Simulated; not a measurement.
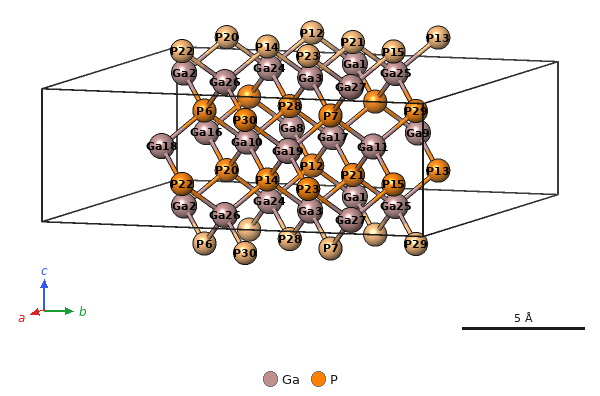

**Figure 1.** The input geometry (ball-and-stick view of the cell of the calculation, with the vacuum cut short, seen slightly off an axis; neighbours outside the cell are drawn fainter; atoms are numbered from 1 in the order of the input). An atom can appear more than once, as a periodic image.

## Geometry relaxation, with input and output: GaP (part 1 of 5)

- system: GaP (30 atoms in the cell)
- method: DFT PBE, scalar-relativistic, plane waves, PAW

The structure derives from an entry of the Crystallography Open Database. The run did not end well. It belongs to a series of runs on one base structure; here: wire along [0 0 1], 30 atoms a period. Figures and captions count atoms from 1; the log counts them from 0 in places.

Input file:
```yaml
crystal:
  lattice:
    - [18.6, 0.0, 0.0]
    - [0.0, 18.9, 0.0]
    - [0.0, 0.0, 5.5050736298]
  atoms:
    - { symbol: Ga, position: [0.241024762, 0.5364092171, 0.0], spin: 0.3 }
    - { symbol: Ga, position: [0.5369964626, 0.2451354801, 0.0], spin: 0.3 }
    - { symbol: Ga, position: [0.5369964626, 0.5364092171, 0.0], spin: 0.3 }
    - { symbol: P, position: [0.3150176872, 0.3179539144, 0.75], spin: 0.3 }
    - { symbol: P, position: [0.3150176872, 0.6092276514, 0.75], spin: 0.3 }
    - { symbol: P, position: [0.6109893877, 0.3179539144, 0.75], spin: 0.3 }
    - { symbol: P, position: [0.6109893877, 0.6092276514, 0.75], spin: 0.3 }
    - { symbol: Ga, position: [0.241024762, 0.3907723486, 0.5], spin: 0.3 }
    - { symbol: Ga, position: [0.241024762, 0.6820460856, 0.5], spin: 0.3 }
    - { symbol: Ga, position: [0.5369964626, 0.3907723486, 0.5], spin: 0.3 }
    - { symbol: Ga, position: [0.5369964626, 0.6820460856, 0.5], spin: 0.3 }
    - { symbol: P, position: [0.3150176872, 0.4635907829, 0.25], spin: 0.3 }
    - { symbol: P, position: [0.3150176872, 0.7548645199, 0.25], spin: 0.3 }
    - { symbol: P, position: [0.6109893877, 0.4635907829, 0.25], spin: 0.3 }
    - { symbol: P, position: [0.6109893877, 0.7548645199, 0.25], spin: 0.3 }
    - { symbol: Ga, position: [0.3890106123, 0.2451354801, 0.5], spin: 0.3 }
    - { symbol: Ga, position: [0.3890106123, 0.5364092171, 0.5], spin: 0.3 }
    - { symbol: Ga, position: [0.6849823128, 0.2451354801, 0.5], spin: 0.3 }
    - { symbol: Ga, position: [0.6849823128, 0.5364092171, 0.5], spin: 0.3 }
    - { symbol: P, position: [0.4630035374, 0.3179539144, 0.25], spin: 0.3 }
    - { symbol: P, position: [0.4630035374, 0.6092276514, 0.25], spin: 0.3 }
    - { symbol: P, position: [0.758975238, 0.3179539144, 0.25], spin: 0.3 }
    - { symbol: P, position: [0.758975238, 0.6092276514, 0.25], spin: 0.3 }
    - { symbol: Ga, position: [0.3890106123, 0.3907723486, 0.0], spin: 0.3 }
    - { symbol: Ga, position: [0.3890106123, 0.6820460856, 0.0], spin: 0.3 }
    - { symbol: Ga, position: [0.6849823128, 0.3907723486, 0.0], spin: 0.3 }
    - { symbol: Ga, position: [0.6849823128, 0.6820460856, 0.0], spin: 0.3 }
    - { symbol: P, position: [0.4630035374, 0.4635907829, 0.75], spin: 0.3 }
    - { symbol: P, position: [0.4630035374, 0.7548645199, 0.75], spin: 0.3 }
    - { symbol: P, position: [0.758975238, 0.4635907829, 0.75], spin: 0.3 }
basis:
  ecutwfc: 420
kpoints:
  mp_grid: { grid: [1, 1, 6] }
hamiltonian:
  xc: pbe
scf:
  occupations: { method: gaussian, width: 0.05 }
  lower_state_search: "off"
output:
  forces: true
  stress: true
  eigenvalues: true
  populations: true
  write_density: true
  write_potential: true
  elf: true
  volumetric_format: npy
magnetization:
  spin_polarized: true
relax:
  adjacent_minimum: "off"
  f_tol: 0.02
  max_steps: 45
  cell: { fix: [a, b, alpha, beta, gamma], stress_tol: 0.03 }
```

Launched with:
```bash
dft run input.yaml --threads 4 --pin off --max-ram 11264MiB --backend cpu --events-out ev --progress --plain --runs-dir out
```

Output:
```
Engine: dft, x86_64-unknown-linux-gnu
Pseudopotentials: kind: paw
Pseudopotential: Ga, paw, valence charge 13, recommended cutoff 420 eV (normal), Ga.paw
Pseudopotential: P, paw, valence charge 5, recommended cutoff 420 eV (normal), P.paw
Functional definition: PBE
  parameter kappa = 0.804
  parameter beta = 0.06672455060314922
  exchange = pbe_x(kappa = kappa, mu = beta*pi^2/3)
  correlation = pbe_c(beta = beta)
Crystal: 30 atoms, lattice volume = 1935.254 Å³
Basis set: ecut = 420 eV, 37811 PW (Γ), exchange–correlation on 250×256×80 points (8 copies of the dense FFT grid, shifted against one another)
Bands: 170, of which v1, the nominal top of the filled ones, is band 135 counted from 1 (134 counted from 0)
Symmetry: 1 space group operations
Space group: P1 (ITA 1), of the structure as read, at distance tolerance 1.2e-4 Å
Magnetic group: BNS 1.1 (UNI 1), of the structure as read, at distance tolerance 1.2e-4 Å
k-points: 4 of 6 (time reversal used)
Non-local potential: Ga, projectors of the file, l = 0: 2, l = 1: 2, l = 2: 3, l = 3: 1
Non-local potential: P, projectors of the file, l = 0: 2, l = 1: 2, l = 2: 2
PAW form: soft (Blöchl's): semilocal exchange-correlation on the pseudo side does not see the compensation charge
PAW one-centre angular grid: Ga, 590 points (default); XC on 64 Gauss nodes
PAW one-centre angular grid: P, 110 points (default); XC on 64 Gauss nodes
Initial density: superposition of atomic densities (neutral atoms: chi_scale 0, normalization atom)
Starting moments: Σ|m| = 9 μB on 30 of 30 sites
Initial wavefunctions: pseudopotential atomic-orbital guess
Functional: x = pbe(κ = 0.804, μ = 0.2195149727645171), c = pbe(β = 0.06672455060314922)
SCF iter   1: F=—  HF=-68077.442930 eV  |F-HF|=—  |Δ(HF+E_count)|=         —  Δρ=1.94e-2 (↑1.68e-2 ↓1.94e-2)  dr2=5.32e1  dr2_m=2.85e0  M=1.318 μB ∫|m|=1.573 μB  β_m=0.30  ethr=3.10e-3  ⟨swp⟩=7.8  Hψ=5799  notcnv=0  defer=30
preconditioner: auto → LDOS  [metal: Δε(μ)=0.017 eV  Ē_g=12.733 eV  σ=0.050 eV  W_gap=0.19  n_scr=246 (ndim 8)  ℏωp=13.9 eV  f_vac=0.561  D(μ)=21.26/eV (n_scr^D=98)]
spin=Collinear: LDOS preconditioning applied to the charge; magnetization (m = ρ↑ − ρ↓) channel mixes plain (no charge-response kernel on spin).
SCF iter   2: F=—  HF=-68074.041615 eV  |F-HF|=—  |Δ(HF+E_count)|=    3.40e0  Δρ=1.42e-2 (↑1.09e-2 ↓1.42e-2)  dr2=2.68e1  dr2_m=1.44e0  M=1.137 μB ∫|m|=1.316 μB  β_m=0.30  ethr=3.10e-3  ⟨swp⟩=3.1  Hψ=1888  notcnv=0  defer=206
SCF iter   3: F=—  HF=-68071.503020 eV  |F-HF|=—  |Δ(HF+E_count)|=    2.54e0  Δρ=8.02e-3 (↑6.52e-3 ↓8.02e-3)  dr2=4.28e0  dr2_m=7.12e-1  M=1.203 μB ∫|m|=1.314 μB  β_m=0.30  ethr=3.10e-3  ⟨swp⟩=3.0  Hψ=1723  notcnv=0  defer=206
SCF iter   4: F=—  HF=-68071.222998 eV  |F-HF|=—  |Δ(HF+E_count)|=   2.80e-1  Δρ=5.16e-3 (↑4.86e-3 ↓5.16e-3)  dr2=1.59e0  dr2_m=3.53e-1  M=1.186 μB ∫|m|=1.280 μB  β_m=0.30  ethr=1.58e-3  ⟨swp⟩=2.0  Hψ=1630  notcnv=0  defer=206
SCF iter   5: F=—  HF=-68071.140465 eV  |F-HF|=—  |Δ(HF+E_count)|=   8.25e-2  Δρ=3.62e-3 (↑3.41e-3 ↓3.62e-3)  dr2=6.21e-1  dr2_m=1.77e-1  M=1.294 μB ∫|m|=1.372 μB  β_m=0.30  ethr=5.89e-4  ⟨swp⟩=2.5  Hψ=1266  notcnv=0  defer=206
SCF iter   6: F=—  HF=-68071.100712 eV  |F-HF|=—  |Δ(HF+E_count)|=   3.98e-2  Δρ=2.54e-3 (↑2.38e-3 ↓2.54e-3)  dr2=3.06e-1  dr2_m=9.01e-2  M=1.324 μB ∫|m|=1.401 μB  β_m=0.30  ethr=2.30e-4  ⟨swp⟩=3.0  Hψ=1410  notcnv=0  defer=206
Mixer restart at iter 6: flushing history
spin-set hold released at iteration 6 (site moments contracting): the magnetisation degrees of freedom join the quasi-Newton model from the next iteration; the mixer history was flushed
SCF iter   7: F=—  HF=-68071.103022 eV  |F-HF|=—  |Δ(HF+E_count)|=   2.31e-3  Δρ=1.88e-3 (↑1.81e-3 ↓1.88e-3)  dr2=2.59e-1  dr2_m=4.64e-2  M=1.309 μB ∫|m|=1.387 μB  β_m=0.65  ethr=1.13e-4  ⟨swp⟩=1.2  Hψ=1156  notcnv=0  defer=206
SCF iter   8: F=—  HF=-68071.097409 eV  |F-HF|=—  |Δ(HF+E_count)|=   5.61e-3  Δρ=6.48e-4 (↑6.48e-4 ↓6.45e-4)  dr2=1.16e-1  dr2_m=1.19e-3  M=1.270 μB ∫|m|=1.383 μB  β_m=0.77  ethr=9.60e-5  ⟨swp⟩=2.0  Hψ=1473  notcnv=0  defer=206
SCF iter   9: F=—  HF=-68071.095212 eV  |F-HF|=—  |Δ(HF+E_count)|=   2.20e-3  Δρ=5.92e-4 (↑4.34e-4 ↓5.92e-4)  dr2=5.59e-2  dr2_m=1.02e-3  M=1.249 μB ∫|m|=1.453 μB  β_m=0.70  ethr=4.30e-5  ⟨swp⟩=2.5  Hψ=2331  notcnv=0  defer=206
SCF iter  10: F=—  HF=-68071.091258 eV  |F-HF|=—  |Δ(HF+E_count)|=   3.95e-3  Δρ=3.35e-4 (↑2.68e-4 ↓3.35e-4)  dr2=6.53e-3  dr2_m=1.17e-3  M=1.176 μB ∫|m|=1.823 μB  β_m=0.73  ethr=2.07e-5  ⟨swp⟩=2.2  Hψ=2199  notcnv=0  defer=204
SCF iter  11: F=—  HF=-68071.096674 eV  |F-HF|=—  |Δ(HF+E_count)|=   5.42e-3  Δρ=2.85e-4 (↑2.74e-4 ↓2.85e-4)  dr2=2.98e-3  dr2_m=1.26e-3  M=1.088 μB ∫|m|=2.040 μB  β_m=0.87  ethr=2.42e-6  ⟨swp⟩=3.1  Hψ=2090  notcnv=0  defer=202
SCF iter  12: F=—  HF=-68071.103129 eV  |F-HF|=—  |Δ(HF+E_count)|=   6.46e-3  Δρ=2.85e-4 (↑2.85e-4 ↓2.85e-4)  dr2=3.86e-3  dr2_m=1.31e-3  M=0.980 μB ∫|m|=2.208 μB  β_m=0.93  ethr=1.11e-6  ⟨swp⟩=2.4  Hψ=2351  notcnv=0  defer=202
SCF iter  13: F=—  HF=-68071.109181 eV  |F-HF|=—  |Δ(HF+E_count)|=   6.05e-3  Δρ=3.18e-4 (↑2.72e-4 ↓3.18e-4)  dr2=3.23e-3  dr2_m=1.42e-3  M=0.896 μB ∫|m|=2.392 μB  β_m=0.97  ethr=1.11e-6  ⟨swp⟩=2.0  Hψ=2247  notcnv=0  defer=202
SCF iter  14: F=—  HF=-68071.115936 eV  |F-HF|=—  |Δ(HF+E_count)|=   6.75e-3  Δρ=3.32e-4 (↑2.77e-4 ↓3.32e-4)  dr2=2.77e-3  dr2_m=1.51e-3  M=0.837 μB ∫|m|=2.595 μB  β_m=0.85  ethr=1.11e-6  ⟨swp⟩=2.5  Hψ=2309  notcnv=0  defer=202
SCF iter  15: F=—  HF=-68071.124216 eV  |F-HF|=—  |Δ(HF+E_count)|=   8.28e-3  Δρ=3.37e-4 (↑2.66e-4 ↓3.37e-4)  dr2=2.53e-3  dr2_m=1.51e-3  M=0.813 μB ∫|m|=2.852 μB  β_m=0.61  ethr=1.02e-6  ⟨swp⟩=3.0  Hψ=2333  notcnv=0  defer=202
SCF iter  16: F=—  HF=-68071.130417 eV  |F-HF|=—  |Δ(HF+E_count)|=   6.20e-3  Δρ=3.24e-4 (↑2.65e-4 ↓3.24e-4)  dr2=1.74e-3  dr2_m=1.47e-3  M=0.834 μB ∫|m|=3.049 μB  β_m=0.61  ethr=9.37e-7  ⟨swp⟩=2.4  Hψ=2184  notcnv=0  defer=202
SCF iter  17: F=—  HF=-68071.138087 eV  |F-HF|=—  |Δ(HF+E_count)|=   7.67e-3  Δρ=3.14e-4 (↑2.90e-4 ↓3.14e-4)  dr2=8.52e-4  dr2_m=1.58e-3  M=0.916 μB ∫|m|=3.346 μB  β_m=1.00  ethr=6.44e-7  ⟨swp⟩=3.5  Hψ=2482  notcnv=0  defer=202
SCF iter  18: F=—  HF=-68071.146221 eV  |F-HF|=—  |Δ(HF+E_count)|=   8.13e-3  Δρ=3.47e-4 (↑3.41e-4 ↓3.47e-4)  dr2=8.22e-4  dr2_m=2.05e-3  M=1.032 μB ∫|m|=3.629 μB  β_m=0.91  ethr=3.15e-7  ⟨swp⟩=3.0  Hψ=2574  notcnv=0  defer=202
SCF iter  19: F=—  HF=-68071.156573 eV  |F-HF|=—  |Δ(HF+E_count)|=   1.04e-2  Δρ=3.73e-4 (↑3.73e-4 ↓3.61e-4)  dr2=1.23e-3  dr2_m=2.31e-3  M=1.110 μB ∫|m|=4.035 μB  β_m=1.00  ethr=3.04e-7  ⟨swp⟩=3.0  Hψ=2736  notcnv=0  defer=202
SCF iter  20: F=—  HF=-68071.155445 eV  |F-HF|=—  |Δ(HF+E_count)|=   1.13e-3  Δρ=3.68e-4 (↑3.68e-4 ↓3.59e-4)  dr2=9.98e-4  dr2_m=2.29e-3  M=1.109 μB ∫|m|=3.969 μB  β_m=1.00  ethr=3.04e-7  ⟨swp⟩=2.0  Hψ=1730  notcnv=0  defer=202
SCF iter  21: F=—  HF=-68071.153139 eV  |F-HF|=—  |Δ(HF+E_count)|=   2.31e-3  Δρ=3.60e-4 (↑3.60e-4 ↓3.58e-4)  dr2=8.60e-4  dr2_m=2.24e-3  M=1.094 μB ∫|m|=3.879 μB  β_m=0.24  ethr=3.04e-7  ⟨swp⟩=2.0  Hψ=1622  notcnv=0  defer=202
SCF iter  22: F=—  HF=-68071.150988 eV  |F-HF|=—  |Δ(HF+E_count)|=   2.15e-3  Δρ=3.46e-4 (↑3.46e-4 ↓3.37e-4)  dr2=8.26e-4  dr2_m=2.03e-3  M=1.059 μB ∫|m|=3.831 μB  β_m=0.48  ethr=3.04e-7  ⟨swp⟩=2.0  Hψ=1589  notcnv=0  defer=202
SCF iter  23: F=—  HF=-68071.145036 eV  |F-HF|=—  |Δ(HF+E_count)|=   5.95e-3  Δρ=3.05e-4 (↑3.05e-4 ↓3.00e-4)  dr2=8.56e-4  dr2_m=1.59e-3  M=0.953 μB ∫|m|=3.631 μB  β_m=1.00  ethr=3.04e-7  ⟨swp⟩=3.0  Hψ=1966  notcnv=0  defer=202
SCF iter  24: F=—  HF=-68071.152707 eV  |F-HF|=—  |Δ(HF+E_count)|=   7.67e-3  Δρ=3.35e-4 (↑3.35e-4 ↓3.32e-4)  dr2=6.78e-4  dr2_m=1.93e-3  M=1.036 μB ∫|m|=3.913 μB  β_m=0.45  ethr=3.04e-7  ⟨swp⟩=3.0  Hψ=2534  notcnv=0  defer=202
SCF iter  25: F=—  HF=-68071.148084 eV  |F-HF|=—  |Δ(HF+E_count)|=   4.62e-3  Δρ=2.87e-4 (↑2.87e-4 ↓2.80e-4)  dr2=2.13e-4  dr2_m=1.41e-3  M=0.917 μB ∫|m|=3.779 μB  β_m=0.92  ethr=2.51e-7  ⟨swp⟩=3.0  Hψ=2620  notcnv=0  defer=202
SCF iter  26: F=—  HF=-68071.140768 eV  |F-HF|=—  |Δ(HF+E_count)|=   7.32e-3  Δρ=2.15e-4 (↑2.15e-4 ↓2.10e-4)  dr2=3.07e-4  dr2_m=7.72e-4  M=0.720 μB ∫|m|=3.645 μB  β_m=0.58  ethr=7.90e-8  ⟨swp⟩=3.9  Hψ=2712  notcnv=0  defer=202
SCF iter  27: F=—  HF=-68071.136144 eV  |F-HF|=—  |Δ(HF+E_count)|=   4.62e-3  Δρ=1.75e-4 (↑1.75e-4 ↓1.62e-4)  dr2=4.23e-4  dr2_m=4.55e-4  M=0.584 μB ∫|m|=3.650 μB  β_m=1.00  ethr=7.90e-8  ⟨swp⟩=3.6  Hψ=2664  notcnv=0  defer=202
SCF iter  28: F=—  HF=-68071.134379 eV  |F-HF|=—  |Δ(HF+E_count)|=   1.76e-3  Δρ=1.77e-4 (↑1.77e-4 ↓1.54e-4)  dr2=1.02e-3  dr2_m=3.65e-4  M=0.515 μB ∫|m|=3.713 μB  β_m=1.00  ethr=7.90e-8  ⟨swp⟩=3.0  Hψ=2255  notcnv=0  defer=202
SCF iter  29: F=—  HF=-68071.134695 eV  |F-HF|=—  |Δ(HF+E_count)|=   3.16e-4  Δρ=1.74e-4 (↑1.74e-4 ↓1.52e-4)  dr2=8.17e-4  dr2_m=3.75e-4  M=0.519 μB ∫|m|=3.719 μB  β_m=1.00  ethr=7.90e-8  ⟨swp⟩=2.0  Hψ=1567  notcnv=0  defer=202
SCF iter  30: F=—  HF=-68071.136144 eV  |F-HF|=—  |Δ(HF+E_count)|=   1.45e-3  Δρ=1.75e-4 (↑1.75e-4 ↓1.63e-4)  dr2=4.44e-4  dr2_m=4.57e-4  M=0.563 μB ∫|m|=3.675 μB  β_m=1.00  ethr=7.90e-8  ⟨swp⟩=3.0  Hψ=2610  notcnv=0  defer=202
SCF iter  31: F=—  HF=-68071.135443 eV  |F-HF|=—  |Δ(HF+E_count)|=   7.00e-4  Δρ=1.63e-4 (↑1.63e-4 ↓1.55e-4)  dr2=2.92e-4  dr2_m=4.19e-4  M=0.527 μB ∫|m|=3.704 μB  β_m=0.36  ethr=7.90e-8  ⟨swp⟩=2.1  Hψ=1914  notcnv=0  defer=202
SCF iter  32: F=—  HF=-68071.134513 eV  |F-HF|=—  |Δ(HF+E_count)|=   9.30e-4  Δρ=1.53e-4 (↑1.53e-4 ↓1.43e-4)  dr2=2.03e-4  dr2_m=3.68e-4  M=0.498 μB ∫|m|=3.715 μB  β_m=1.00  ethr=7.90e-8  ⟨swp⟩=2.2  Hψ=1862  notcnv=0  defer=202
SCF iter  33: F=—  HF=-68071.133776 eV  |F-HF|=—  |Δ(HF+E_count)|=   7.37e-4  Δρ=1.59e-4 (↑1.59e-4 ↓1.44e-4)  dr2=5.06e-4  dr2_m=3.56e-4  M=0.453 μB ∫|m|=3.773 μB  β_m=0.10  ethr=7.53e-8  ⟨swp⟩=3.0  Hψ=2031  notcnv=0  defer=202
SCF iter  34: F=—  HF=-68071.134187 eV  |F-HF|=—  |Δ(HF+E_count)|=   4.11e-4  Δρ=1.54e-4 (↑1.54e-4 ↓1.43e-4)  dr2=1.83e-4  dr2_m=3.71e-4  M=0.468 μB ∫|m|=3.740 μB  β_m=1.00  ethr=7.53e-8  ⟨swp⟩=2.0  Hψ=2221  notcnv=0  defer=202
SCF iter  35: F=—  HF=-68071.134441 eV  |F-HF|=—  |Δ(HF+E_count)|=   2.54e-4  Δρ=1.48e-4 (↑1.46e-4 ↓1.48e-4)  dr2=1.55e-4  dr2_m=3.73e-4  M=0.490 μB ∫|m|=3.733 μB  β_m=1.00  ethr=6.78e-8  ⟨swp⟩=2.0  Hψ=2239  notcnv=0  defer=202
SCF iter  36: F=—  HF=-68071.135002 eV  |F-HF|=—  |Δ(HF+E_count)|=   5.61e-4  Δρ=1.54e-4 (↑1.50e-4 ↓1.54e-4)  dr2=1.02e-4  dr2_m=4.03e-4  M=0.511 μB ∫|m|=3.717 μB  β_m=0.24  ethr=5.74e-8  ⟨swp⟩=2.0  Hψ=2166  notcnv=0  defer=202
SCF iter  37: F=—  HF=-68071.135297 eV  |F-HF|=—  |Δ(HF+E_count)|=   2.95e-4  Δρ=1.54e-4 (↑1.52e-4 ↓1.54e-4)  dr2=6.19e-5  dr2_m=4.12e-4  M=0.526 μB ∫|m|=3.697 μB  β_m=0.66  ethr=3.76e-8  ⟨swp⟩=2.9  Hψ=1917  notcnv=0  defer=202
SCF iter  38: F=—  HF=-68071.133248 eV  |F-HF|=—  |Δ(HF+E_count)|=   2.05e-3  Δρ=1.41e-4 (↑1.40e-4 ↓1.41e-4)  dr2=9.54e-5  dr2_m=3.44e-4  M=0.467 μB ∫|m|=3.745 μB  β_m=1.00  ethr=2.29e-8  ⟨swp⟩=3.4  Hψ=2571  notcnv=0  defer=202
SCF iter  39: F=—  HF=-68071.134547 eV  |F-HF|=—  |Δ(HF+E_count)|=   1.30e-3  Δρ=1.55e-4 (↑1.51e-4 ↓1.55e-4)  dr2=1.21e-4  dr2_m=4.08e-4  M=0.511 μB ∫|m|=3.724 μB  β_m=1.00  ethr=2.29e-8  ⟨swp⟩=3.0  Hψ=2756  notcnv=0  defer=202
SCF iter  40: F=—  HF=-68071.133351 eV  |F-HF|=—  |Δ(HF+E_count)|=   1.20e-3  Δρ=1.45e-4 (↑1.45e-4 ↓1.45e-4)  dr2=1.68e-4  dr2_m=3.64e-4  M=0.466 μB ∫|m|=3.763 μB  β_m=0.25  ethr=2.29e-8  ⟨swp⟩=3.9  Hψ=2330  notcnv=0  defer=202
SCF iter  41: F=—  HF=-68071.133755 eV  |F-HF|=—  |Δ(HF+E_count)|=   4.04e-4  Δρ=1.47e-4 (↑1.44e-4 ↓1.47e-4)  dr2=7.19e-5  dr2_m=3.71e-4  M=0.481 μB ∫|m|=3.735 μB  β_m=1.00  ethr=2.29e-8  ⟨swp⟩=3.0  Hψ=2649  notcnv=0  defer=202
SCF iter  42: F=—  HF=-68071.132483 eV  |F-HF|=—  |Δ(HF+E_count)|=   1.27e-3  Δρ=1.44e-4 (↑1.43e-4 ↓1.44e-4)  dr2=2.07e-4  dr2_m=3.53e-4  M=0.424 μB ∫|m|=3.814 μB  β_m=0.20  ethr=2.29e-8  ⟨swp⟩=4.0  Hψ=2867  notcnv=0  defer=202
SCF iter  43: F=—  HF=-68071.132943 eV  |F-HF|=—  |Δ(HF+E_count)|=   4.60e-4  Δρ=1.42e-4 (↑1.40e-4 ↓1.42e-4)  dr2=9.53e-5  dr2_m=3.46e-4  M=0.445 μB ∫|m|=3.770 μB  β_m=1.00  ethr=2.29e-8  ⟨swp⟩=3.0  Hψ=2665  notcnv=0  defer=202
SCF iter  44: F=—  HF=-68071.134014 eV  |F-HF|=—  |Δ(HF+E_count)|=   1.07e-3  Δρ=1.55e-4 (↑1.48e-4 ↓1.55e-4)  dr2=1.26e-4  dr2_m=3.98e-4  M=0.484 μB ∫|m|=3.752 μB  β_m=1.00  ethr=2.29e-8  ⟨swp⟩=3.0  Hψ=2698  notcnv=0  defer=202
SCF iter  45: F=—  HF=-68071.136338 eV  |F-HF|=—  |Δ(HF+E_count)|=   2.32e-3  Δρ=1.71e-4 (↑1.68e-4 ↓1.71e-4)  dr2=1.42e-4  dr2_m=5.03e-4  M=0.570 μB ∫|m|=3.692 μB  β_m=1.00  ethr=2.29e-8  ⟨swp⟩=4.0  Hψ=2968  notcnv=0  defer=202
SCF iter  46: F=—  HF=-68071.134584 eV  |F-HF|=—  |Δ(HF+E_count)|=   1.75e-3  Δρ=1.57e-4 (↑1.52e-4 ↓1.57e-4)  dr2=1.41e-4  dr2_m=4.14e-4  M=0.512 μB ∫|m|=3.728 μB  β_m=0.68  ethr=2.29e-8  ⟨swp⟩=3.2  Hψ=2390  notcnv=0  defer=202
SCF iter  47: F=—  HF=-68071.133148 eV  |F-HF|=—  |Δ(HF+E_count)|=   1.44e-3  Δρ=1.46e-4 (↑1.44e-4 ↓1.46e-4)  dr2=9.41e-5  dr2_m=3.66e-4  M=0.458 μB ∫|m|=3.769 μB  ethr=2.29e-8  ⟨swp⟩=14.9  Hψ=7846  notcnv=0
Mixer restart at iter 47: flushing history
iteration 47: the SCF's residuals had fallen too slowly under its mixing. It goes on by minimising its free energy, and can end on another state than longer mixing would; under `scf.algorithm: density_mixing` no SCF does so, but by `scf.convergence.dm_fallback`
SCF iter  48: F=—  HF=-68071.176375 eV  |F-HF|=—  |Δ(HF+E_count)|=   4.32e-2  Δρ=3.86e-4 (↑3.86e-4 ↓3.86e-4)  dr2=2.52e-2  dr2_m=1.94e-3  M=1.102 μB ∫|m|=4.386 μB  ethr=2.29e-8  ⟨swp⟩=13.9  Hψ=12038  notcnv=0
SCF iter  49: F=—  HF=-68071.266723 eV  |F-HF|=—  |Δ(HF+E_count)|=   9.03e-2  Δρ=2.39e-4 (↑2.39e-4 ↓2.13e-4)  dr2=7.07e-3  dr2_m=2.88e-4  M=1.876 μB ∫|m|=5.852 μB  ethr=2.29e-8  ⟨swp⟩=12.1  Hψ=9151  notcnv=0
```

The PBE cell relaxation behind this (30 atoms in its input) was stopped at its time limit after 41 min of wall time on 4 threads of Intel Xeon at 2.7 GHz, with a peak memory of 8.5 GiB. The host was shared, so the time is rough. The program was a development build.
